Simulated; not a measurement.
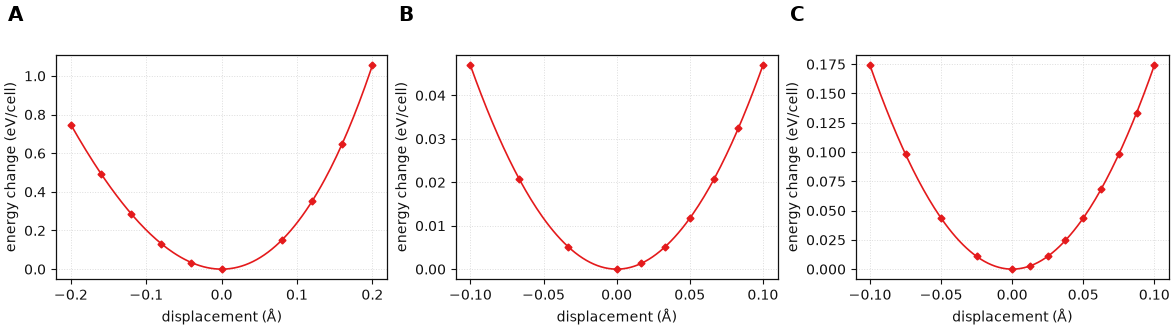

Each panel shows the energy change against displacement for one of these solids: BN, F-43m (No. 216), 6.0 Å³/atom, direction [0.0, 1.0, 0.0], moved atom 5; C, Fd-3m (No. 227), 5.7 Å³/atom, direction [0.57735, 0.57735, 0.57735], moved atom 1; ScAl₃, Pm-3m (No. 221), 17.3 Å³/atom, direction [0.70711, -0.70711, 0.0], moved atom 1.

How it was computed, with an electronic-structure code: one atom of a crystal moved along a line, all else fixed, by plane-wave density functional theory with PAW datasets, free energies less that of the undisturbed cell, pressure positive in compression; scalar-relativistic. Level: PBE, no spin polarisation.

> Match the panels to the solids.

A is C (energy change from 0.00 eV/cell to 1.05 eV/cell); B is ScAl₃ (energy change from 0.0000 eV/cell to 0.0469 eV/cell); C is BN (energy change from 0.0000 eV/cell to 0.1740 eV/cell).

Run times: 26 of the runs behind this (PBE single point; inputs of 4 to 8 atoms) took 1.4 to 35 s of wall time each (median 5.3 s), on one thread of Arm Neoverse V2. The hosts were shared, so the times are rough. The program was a development build.
